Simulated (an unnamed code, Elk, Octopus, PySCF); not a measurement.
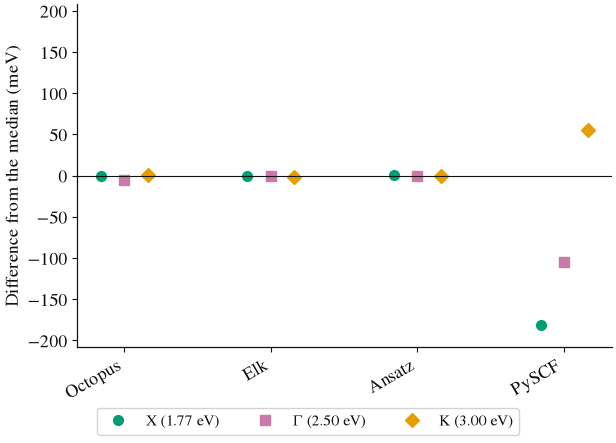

Lowest conduction level at each named k point, counted from the valence-band top at Γ, for rocksalt MgSe, space group Fm-3m (No. 225), 2 atoms in the primitive cell; cubic a = 5.451 Å. Four programs ran PBEsol (no spin polarisation, no spin-orbit coupling) on the same cell and 8×8×8 k mesh. The plot shows each result less the median of the plane-wave, real-space and all-electron runs, which the legend gives.

> What spread should one expect between these programs?

The plane-wave, real-space and all-electron programs (unnamed code, Octopus and Elk) agree within 5 meV at these points. PySCF departs by up to −181 meV (at X). At a point that isn't plotted the departure is larger: +281 meV for PySCF at L.

```
program             kind  valence electrons  X (eV)  Γ (eV)  K (eV)
Octopus  real-space grid                 26   1.773   2.494   2.999
    Elk     all-electron                  –   1.773   2.499   2.996
 unnamed     plane waves                 26   1.774   2.499   2.998
  PySCF      local basis                 16   1.592   2.394   3.053
```

Settings. pseudodojo_pbesol (PseudoDojo 0.4, PBEsol), Fermi-Dirac smearing of 0.05 eV (Octopus 16.4). all-electron APW+lo, Fermi-Dirac smearing of 0.05 eV (Elk 11.2.3 (patched build)). Unnamed-code PAW, 420 eV cutoff, fixed occupations (unnamed code). DZVP-MOLOPT-SR/GTH-PBE (potentials made for PBE), 8×8×8 k mesh in the self-consistent step, Fermi-Dirac smearing of 0.05 eV (PySCF 2.14.0).

Spin-orbit coupling is left out, which matters for Se. LDA, GGA and most meta-GGA functionals understate gaps. The unnamed code: the PAW data sets were made with another functional. PySCF: the potentials were made for another functional. PySCF: the basis of atomic orbitals isn't converged, which shifts gaps and empty levels.

Wall times with 2 atoms in the input: unnamed code, 18 s on 2 threads. The hosts were shared, so the times are rough. The unnamed code was a development build.
